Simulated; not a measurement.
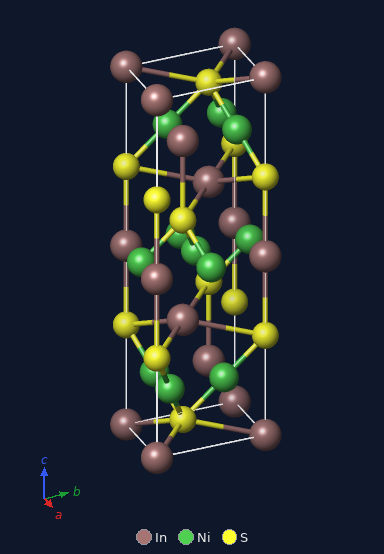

An orthographic ball-and-stick view of the structure, slightly off an axis. Atoms at the boundary of the conventional unit cell (the box) are drawn once for each face, edge or corner they touch. Cell: a = 5.32 Å, b = 5.32 Å, c = 13.39 Å, α = 90.00°, β = 90.00°, γ = 120.00°.

The structure was taken from a structure listed in the Materials Project. Earlier steps of the study, as a rule a relaxation of our own, may have changed the cell and positions, so they can lie some per cent off the listed ones. The program was used for an electronic-structure calculation on it.

> Caption:

The structure is one of In2Ni3S2. The lattice is rhombohedral (trigonal R) and the space group R-3m (No. 166). The cell has 21 atoms, namely 6 In, 9 Ni, 6 S.

Run with an electronic-structure code, DFT PBEsol, scalar-relativistic, plane waves, PAW and these settings: E_cut = 420 eV, k-points about 0.12 Å⁻¹ apart, Gaussian smearing of 0.1 eV, no spin polarisation (a spin-restricted run, not always the ground state).

> Predict the gap.

A metal: bands cross the Fermi level.

> What does a Bader analysis give?

In +0.63 to +0.68 e; Ni 0.00 e; S -0.66 e.

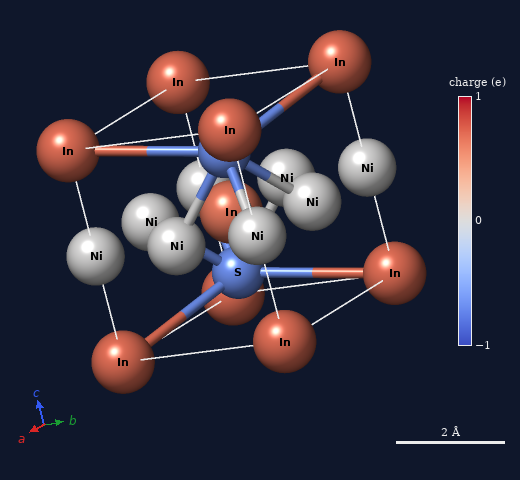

The atoms coloured by those charges. The run's cell of 7 atoms is drawn in a reduced setting, so axes and origin can differ from the first picture.

> Is the structure in equilibrium?

Yes. All forces vanish to within 0.01 eV/Å. The pressure is 0.0 GPa, close to zero.

Time and hardware: a run of the PBEsol single point behind this (7 atoms in its input) took 2.9 min (wall time) on 2 threads of Arm Neoverse V2, with a peak memory of 2.2 GiB. The command was `dft run input.yaml --threads 2 --pin off --max-ram 5120MiB --backend cpu --events-out ev --progress --plain --runs-dir out`. The host was shared with other jobs. The program was a development build.
